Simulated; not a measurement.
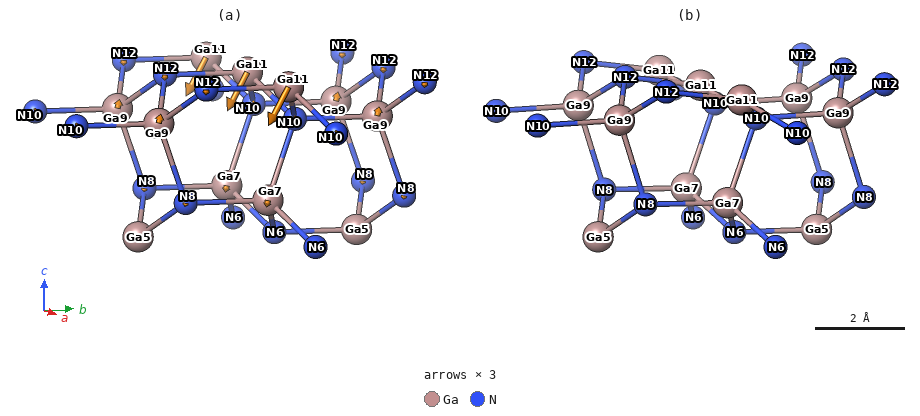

The structure of a slab of composition GaN (cut from the P6_3mc phase) before (left) and after (right) a constrained relaxation, at one scale. The orange arrows give the displacements, magnified 3 times.

Style: ball-and-stick. Shown: the atoms within 5.0 Å of the atom that moves most (axes of the 3 × 1 repeat of the cell, outlined in the plane, without the vacuum), slightly off an axis.

Case: clean slab, lower half held. The slab is the (1 0 0) face of GaN. 6 atoms are held fixed.

These are results of DFT PBEsol, scalar-relativistic, plane waves, PAW, not measurements.

Input file:
```yaml
crystal:
  lattice:
    - [3.1825784901, 0.0, 0.0]
    - [0.0, 5.1854260745, 0.0]
    - [0.0, 0.0, 23.4311189179]
  atoms:
    - { symbol: Ga, position: [0.0, 0.0008058933, 0.362765433] }
    - { symbol: "N", position: [0.0, 0.6241941067, 0.362765433] }
    - { symbol: Ga, position: [0.5, 0.5008058933, 0.4019753093] }
    - { symbol: "N", position: [0.5, 0.1241941067, 0.4019753093] }
    - { symbol: Ga, position: [0.5, 0.0008058933, 0.4803950619] }
    - { symbol: "N", position: [0.5, 0.6241941067, 0.4803950619] }
    - { symbol: Ga, position: [0.0, 0.5008058933, 0.5196049381] }
    - { symbol: "N", position: [0.0, 0.1241941067, 0.5196049381] }
    - { symbol: Ga, position: [0.0, 0.0008058933, 0.5980246907] }
    - { symbol: "N", position: [0.0, 0.6241941067, 0.5980246907] }
    - { symbol: Ga, position: [0.5, 0.5008058933, 0.637234567] }
    - { symbol: "N", position: [0.5, 0.1241941067, 0.637234567] }
basis:
  ecutwfc: 420
kpoints:
  mp_grid: { grid: [8, 5, 1] }
hamiltonian:
  xc: pbesol
scf:
  occupations: { method: gaussian, width: 0.05 }
output:
  forces: true
  eigenvalues: true
  write_density: true
  write_potential: true
  elf: true
  volumetric_format: npy
relax:
  adjacent_minimum: "off"
  f_tol: 0.03
  max_steps: 70
  constraints: [{ sites: [0, 1, 2, 3, 4, 5] }]
efield:
  axis: 3
  dipole_correction: true
  ramp_width: 0.04
```

Launched with:
```bash
dft run input.yaml --threads 2 --pin off --max-ram 5120MiB --backend cpu --events-out ev --progress --plain --runs-dir out
```

### What changed between the two?

The largest move is that of Ga11, 0.34 Å at 29° to the normal (−c side). Largest moves by element: Ga 0.34 Å, N 0.05 Å. The cell doesn't change. Near-neighbour distances that change, for instance: Ga11–N12 1.953 → 1.812 Å, N8–Ga9 1.946 → 2.038 Å, Ga7–N10 1.946 → 2.023 Å, Ga9–N12 1.946 → 1.885 Å. Among the angles between lasting bonds that change: Ga7–N10–Ga11 109.7° → 99.1°, N10–Ga11–N12 109.2° → 118.5°, Ga9–N10–Ga11 109.2° → 115.2°. After 5 geometry steps the energy has fallen by 0.537 eV per cell of the calculation. The largest force component left free by the constraints goes from 2.1 to 0.0073 eV/Å.

Cost: a run of the PBEsol relaxation behind this (12 atoms in its input) took 2.9 min of wall time on 2 threads of Arm Neoverse V1, with a peak memory of 0.8 GiB. The host was shared, so the time is rough. The program was a development build.
